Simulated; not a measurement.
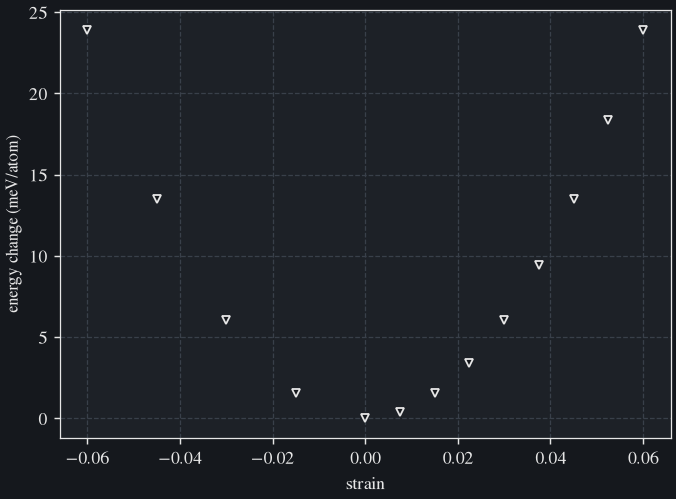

The picture above shows the energy change against strain.

Method: homogeneous strain of a crystal along one Voigt pattern with engineering shear, fractional coordinates fixed, by plane-wave density functional theory with PAW datasets, free energies less that of the undisturbed cell, pressure positive in compression; scalar-relativistic. Level: PBEsol, no spin polarisation.

For which of these solids was it computed?
A. W, Im-3m (No. 229), 16.3 Å³/atom, strain pattern [0, 0, 0, 0, 1, 0]
B. ScAl, Cmcm (No. 63), 19.7 Å³/atom, strain pattern [1, -1, 0, 0, 0, 0]
C. Al, P6_3/mmc (No. 194), 16.7 Å³/atom, strain pattern [1, 1, 0, 0, 0, 0]

A, W: energy change from 0.00 meV/atom to 23.92 meV/atom. The others give: Al, energy change from 0 meV/atom to 287 meV/atom; ScAl, energy change from 0 meV/atom to 146 meV/atom.

For Al, limits of the calculation: reference crystal is not relaxed.

For W, limits of the calculation: reference crystal is not relaxed.

Cost: 25 of the runs behind this (PBEsol single point) took 2.4 to 72 s of wall time each (median 17 s), on 1 to 2 threads of various Intel Xeon processors. The hosts were shared, so the times are rough. The program was a development build.
